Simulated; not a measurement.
**SnO₂: geometry relaxation (part 2 of 2)**

The same run, continued: SnO₂ (12 atoms in the cell); DFT r2SCAN, scalar-relativistic, plane waves, PAW, no spin polarisation; cutoff 500 eV, 4×4×4 k-mesh, Gaussian smearing of 0.1 eV. The structure derives from a Materials Project entry.

Geometry of the input (Å; fractional positions):
```
-3.2489  3.4145  3.4140
3.2489  -3.4145  3.4140
3.2489  3.4145  -3.4140
Sn 0.9964  0.2464  0.7500
Sn 0.0036  0.7536  0.2500
Sn 0.5000  0.5000  0.5000
Sn 0.5000  0.0000  0.0000
O  0.1935  0.1962  0.5027
O  0.6976  0.7541  0.9435
O  0.1935  0.6908  0.9973
O  0.3106  0.7541  0.5565
O  0.6894  0.2459  0.4435
O  0.3024  0.2459  0.0565
O  0.8065  0.3092  0.0027
O  0.8065  0.8038  0.4973
```

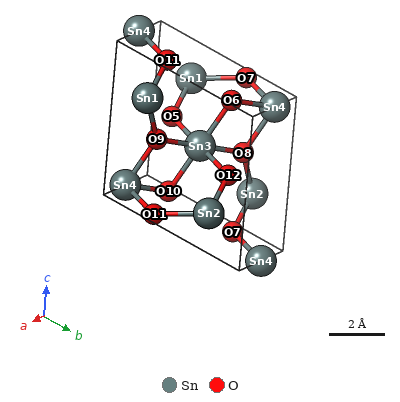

Fig. 1: The geometry at step 3 of the log (ball-and-stick view of the cell of the calculation, seen slightly off an axis; atoms are numbered from 1 in the order of the input).

```
basis re-selected at this cell: Δ(F+E_penalty+E_count) = +3.353e-3 eV, ΔP = +0.018 GPa vs the last step (what re-selecting the basis moved, of the pressure what is left beyond the Pulay correction that the steps carried, after the strain that the cell walked since its last selection, with what the two solves' SCF thresholds leave and, on support functions, any second-order correction that the steps lacked; it is no measure of the basis error at this ecutwfc). This SCF's stress stands 1.05e-1 GPa from its target on what of the cell is left free (relax.cell.stress_tol is 5.00e-1 GPa) and its largest allowed force component is 4.47e-2 eV/Å (relax.f_tol is 5.00e-2 eV/Å): within both
SCF converged after 4 iterations
Free energy (F): -28704.854243 eV
Harris-Foulkes:  -28704.854243 eV  (|F-HF|=2.18e-10)
Internal energy: -28704.854243 eV  (E = F + TS)
E sigma→0 (E₀):  -28704.854243 eV
Fermi energy:    9.769176 eV
--- Per-component energies (eV) ---
  E_band       = -329.461839
  E_kinetic    = 2171.571031
  E_local      = -5770.542183  (includes V_loc(G=0)·N_el)
  E_nonlocal   = 263.092265
  E_hartree    = 3004.086713
  E_xc         = -2071.641183
  E_vxc        = -1245.383163  (∫ρ·V_xc dr)
  E_paw        = -17972.604781  (= ΣΔE_a)
  E_vpaw       = -1834.973349  (= ΣTr[D̂ρ^β])
  E_aug_tail   = 0.007814  (compensation charges beyond the density's cutoff)
  E_vtau       = 78.592542  (kinetic-family band-sum trace: ∫τ·v_τ [+ j·A + Jᵃ·Aᵃ] dr)
  E_ewald      = -8331.509670
  E_core_change = 2.685752  (= ΣΔE_core)
  E_smearing   = -0.000000  (= −TS)
  E_closure    = -0.000000  (closes the sum)
  Σ components = -28704.854243   (vs F -28704.854243, Δ=0.00e0)
--- Forces (eV/Å), atoms counted from 1 ---
  atom   1  Sn     0.00000000     0.00000000     0.03500945
  atom   2  Sn     0.00000000     0.00000000    -0.03500945
  atom   3  Sn    -0.00000000     0.00000000    -0.00000000
  atom   4  Sn    -0.00000000     0.00000000    -0.00000000
  atom   5  O     -0.00674184    -0.00000000     0.04452153
  atom   6  O      0.00000000     0.04470899    -0.00918591
  atom   7  O      0.00674184    -0.00000000     0.04452153
  atom   8  O      0.00000000    -0.04470899    -0.00918591
  atom   9  O      0.00000000     0.04470899     0.00918591
  atom  10  O      0.00000000    -0.04470899     0.00918591
  atom  11  O     -0.00674184     0.00000000    -0.04452153
  atom  12  O      0.00674184     0.00000000    -0.04452153
  max |Σ_I F_I| component: 1.73e-18 eV/Å
--- Stress (GPa, compression-positive) ---
       -0.058007       0.000000       0.000000
        0.000000       0.104557       0.000000
        0.000000       0.000000       0.103986
  P = ⅓ Tr σ = 0.0502 GPa (0.502 kbar)
--- Band table (eV; the first three rows and the last of 18) ---
  k-point 0: bands = ["-12.8733", "-12.6063", "-12.6061", "-12.0865", "-12.0865", "-11.9917", "-11.6960", "-11.6795", "-11.6795", "-11.6236", "-11.5549", "-11.5432", "-11.5431", "-11.4880", "-11.4880", "-11.4710", "-11.4475", "-11.4473", "-11.4365", "-11.4365", "-10.8038", "-9.1377", "-9.1374", "-8.9757", "-8.9756", "-7.6264", "-7.6264", "-7.1860", "0.8506", "1.0336", "1.0339", "3.9203", "3.9203", "4.8759", "4.8760", "4.9768", "5.7641", "6.3888", "6.3889", "6.5383", "6.5384", "6.9156", "7.0012", "7.6793", "7.6795", "7.9313", "7.9317", "8.0354", "8.0362", "8.1184", "8.1191", "8.8827", "10.6556", "14.4141", "14.4145", "15.6826", "15.9293", "15.9294", "18.5255", "18.5256", "20.0327", "20.3444", "20.7703", "20.7704"]
  k-point 1: bands = ["-12.7524", "-12.6388", "-12.5023", "-12.1563", "-12.0124", "-11.9306", "-11.8619", "-11.8523", "-11.6659", "-11.6198", "-11.5425", "-11.5384", "-11.5319", "-11.4949", "-11.4926", "-11.4874", "-11.4874", "-11.4765", "-11.4567", "-11.4562", "-10.6396", "-9.3244", "-8.9538", "-8.8846", "-8.8775", "-7.8296", "-7.5925", "-7.3606", "1.0652", "1.3865", "1.6092", "4.3046", "4.3502", "4.3560", "4.8494", "5.0269", "5.2376", "5.7141", "5.9855", "6.1101", "6.3863", "6.9794", "7.1258", "7.3323", "7.5238", "7.7316", "7.8596", "7.9197", "7.9899", "8.1076", "8.1354", "8.6720", "12.0803", "14.6643", "14.9129", "15.7834", "16.7271", "16.7781", "18.3645", "18.8840", "19.3697", "20.0020", "20.5333", "20.8735"]
  k-point 2: bands = ["-12.5672", "-12.5672", "-12.2958", "-12.2958", "-12.2185", "-12.2185", "-11.8075", "-11.8075", "-11.5996", "-11.5996", "-11.5782", "-11.5782", "-11.5187", "-11.5187", "-11.4955", "-11.4955", "-11.4891", "-11.4891", "-11.4802", "-11.4802", "-10.0786", "-10.0786", "-8.7792", "-8.7792", "-8.3297", "-8.3297", "-7.5500", "-7.5500", "1.6042", "1.6042", "2.9634", "2.9634", "4.2726", "4.2726", "5.3711", "5.3711", "5.4061", "5.4061", "5.5223", "5.5223", "6.1549", "6.1549", "7.1045", "7.1045", "7.5454", "7.5454", "7.8733", "7.8733", "8.0314", "8.0314", "8.3734", "8.3734", "14.0445", "14.0445", "15.7481", "15.7481", "18.3629", "18.3629", "18.3908", "18.3908", "18.5905", "18.5905", "20.9300", "20.9300"]
  k-point 17: bands = ["-12.5937", "-12.5936", "-12.5908", "-12.5906", "-12.0698", "-12.0697", "-11.6819", "-11.6819", "-11.6746", "-11.6745", "-11.5407", "-11.5407", "-11.5057", "-11.5057", "-11.4939", "-11.4938", "-11.4543", "-11.4541", "-11.4355", "-11.4354", "-9.2507", "-9.2505", "-9.1400", "-9.1398", "-8.9476", "-8.9475", "-7.5538", "-7.5537", "1.8201", "1.8201", "3.4561", "3.4564", "4.7099", "4.7103", "5.0414", "5.0414", "5.1758", "5.1760", "5.9158", "5.9164", "6.3214", "6.3220", "6.9414", "6.9415", "7.2226", "7.2229", "7.6009", "7.6010", "7.6207", "7.6207", "7.9690", "7.9691", "14.3068", "14.3069", "15.7460", "15.7473", "17.0890", "17.0903", "19.4217", "19.4231", "20.4185", "20.4194", "20.7833", "20.7834"]
--- Relaxed structure (3 steps of the walk, 3 accepted, 1 SCFs on fresh bases) ---
  F+E_penalty+E_count = -28704.85424297 eV   max|allowed force component| = 4.471e-2 eV/Å   (the final SCF, on the basis selected at the relaxed cell)
  cell:  # Å, volume = 145.0150 Å³
    - [-3.202811700518973, 3.364434112944665, 3.3644151667647466]
    - [3.202811700518973, -3.364434112944665, 3.3644151667647466]
    - [3.202811700518973, 3.364434112944665, -3.3644151667647466]
  atoms:
    - { symbol: Sn, position: [0.9986367979328543, 0.24863679793285423, 0.7500000000000002] }
    - { symbol: Sn, position: [0.0013632020671457967, 0.7513632020671459, 0.24999999999999994] }
    - { symbol: Sn, position: [0.5, 0.5, 0.5] }
    - { symbol: Sn, position: [0.5, 0.0, 0.0] }
    - { symbol: O, position: [0.1937818505148836, 0.19472495923821603, 0.5009431087233325] }
    - { symbol: O, position: [0.6950917224123672, 0.7513108813536677, 0.9437808410586993] }
    - { symbol: O, position: [0.19378185051488353, 0.692838741791551, 0.9990568912766675] }
    - { symbol: O, position: [0.3075300402949686, 0.7513108813536677, 0.5562191589413007] }
    - { symbol: O, position: [0.6924699597050314, 0.24868911864633222, 0.44378084105869925] }
    - { symbol: O, position: [0.304908277587633, 0.2486891186463322, 0.056219158941300744] }
    - { symbol: O, position: [0.8062181494851166, 0.307161258208449, 0.0009431087233325586] }
    - { symbol: O, position: [0.8062181494851164, 0.8052750407617839, 0.4990568912766675] }
```

Trajectory as extended XYZ (Å, eV, eV/Å), 4 frames, from step=1 to step=4
```
12
Lattice="-3.2489 3.4145 3.4140 3.2489 -3.4145 3.4140 3.2489 3.4145 -3.4140" Properties=species:S:1:pos:R:3:forces:R:3 step=1 energy=-28704.67358 pressure_GPa=-8.43
Sn    0.0000    5.1217    1.6824    0.0000   0.0000   0.0718
Sn    3.2489   -1.7072    1.7316    0.0000   0.0000  -0.0718
Sn    1.6244    1.7072    1.7070    0.0000   0.0000   0.0000
Sn   -1.6244    1.7072    1.7070    0.0000   0.0000   0.0000
O     1.6421    1.7072   -0.3858   -0.0421   0.0000  -0.0693
O     3.2489    3.0287    1.7347    0.0000  -0.0701  -0.0428
O     4.8557    1.7072   -0.3858    0.0421   0.0000  -0.0693
O     3.2489    0.3858    1.7347    0.0000   0.0701  -0.0428
O     0.0000    3.0287    1.6793    0.0000  -0.0701   0.0428
O     0.0000    0.3858    1.6793    0.0000   0.0701   0.0428
O    -1.6068    1.7072    3.7998   -0.0421   0.0000   0.0693
O     1.6068    1.7072    3.7998    0.0421   0.0000   0.0693
12
Lattice="-3.1913 3.3674 3.3674 3.1913 -3.3674 3.3674 3.1913 3.3674 -3.3674" Properties=species:S:1:pos:R:3:forces:R:3 step=2 energy=-28704.85574 pressure_GPa=0.53
Sn    0.0000    5.0511    1.6689    0.0000   0.0000   0.0477
Sn    3.1913   -1.6837    1.6984    0.0000   0.0000  -0.0477
Sn    1.5956    1.6837    1.6837    0.0000   0.0000   0.0000
Sn   -1.5956    1.6837    1.6837    0.0000   0.0000   0.0000
O     1.6059    1.6837   -0.3760   -0.0139   0.0000   0.0052
O     3.1913    2.9913    1.6993    0.0000   0.0062  -0.0192
O     4.7766    1.6837   -0.3760    0.0139   0.0000   0.0052
O     3.1913    0.3761    1.6993    0.0000  -0.0062  -0.0192
O     0.0000    2.9913    1.6681    0.0000   0.0062   0.0192
O     0.0000    0.3761    1.6681    0.0000  -0.0062   0.0192
O    -1.5853    1.6837    3.7434   -0.0139   0.0000  -0.0052
O     1.5853    1.6837    3.7434    0.0139   0.0000  -0.0052
12
Lattice="-3.2028 3.3644 3.3644 3.2028 -3.3644 3.3644 3.2028 3.3644 -3.3644" Properties=species:S:1:pos:R:3:forces:R:3 step=3 energy=-28704.85760 pressure_GPa=0.03
Sn    0.0000    5.0467    1.6730    0.0000   0.0000   0.0349
Sn    3.2028   -1.6822    1.6914    0.0000   0.0000  -0.0349
Sn    1.6014    1.6822    1.6822    0.0000   0.0000   0.0000
Sn   -1.6014    1.6822    1.6822    0.0000   0.0000   0.0000
O     1.6074    1.6822   -0.3783   -0.0067   0.0000   0.0446
O     3.2028    2.9861    1.6910    0.0000   0.0446  -0.0093
O     4.7982    1.6822   -0.3783    0.0067   0.0000   0.0446
O     3.2028    0.3783    1.6910    0.0000  -0.0446  -0.0093
O     0.0000    2.9861    1.6734    0.0000   0.0446   0.0093
O     0.0000    0.3783    1.6734    0.0000  -0.0446   0.0093
O    -1.5954    1.6822    3.7427   -0.0067   0.0000  -0.0446
O     1.5954    1.6822    3.7427    0.0067   0.0000  -0.0446
12
Lattice="-3.2028 3.3644 3.3644 3.2028 -3.3644 3.3644 3.2028 3.3644 -3.3644" Properties=species:S:1:pos:R:3:forces:R:3 step=4 energy=-28704.85424 pressure_GPa=0.05
Sn    0.0000    5.0467    1.6730    0.0000   0.0000   0.0350
Sn    3.2028   -1.6822    1.6914    0.0000   0.0000  -0.0350
Sn    1.6014    1.6822    1.6822    0.0000   0.0000   0.0000
Sn   -1.6014    1.6822    1.6822    0.0000   0.0000   0.0000
O     1.6074    1.6822   -0.3783   -0.0067   0.0000   0.0445
O     3.2028    2.9861    1.6910    0.0000   0.0447  -0.0092
O     4.7982    1.6822   -0.3783    0.0067   0.0000   0.0445
O     3.2028    0.3783    1.6910    0.0000  -0.0447  -0.0092
O     0.0000    2.9861    1.6734    0.0000   0.0447   0.0092
O     0.0000    0.3783    1.6734    0.0000  -0.0447   0.0092
O    -1.5954    1.6822    3.7427   -0.0067   0.0000  -0.0445
O     1.5954    1.6822    3.7427    0.0067   0.0000  -0.0445
```

A run of the r2SCAN cell relaxation behind this (12 atoms in its input) needed 49 s of wall time on 2 threads of Arm Neoverse V2, with a peak memory of 0.92 GiB. Launch command: `dft run input.yaml --threads 2 --pin off --max-ram 5120MiB --backend cpu --events-out ev --progress --plain --runs-dir out`. The host was shared, and the program was a development build.
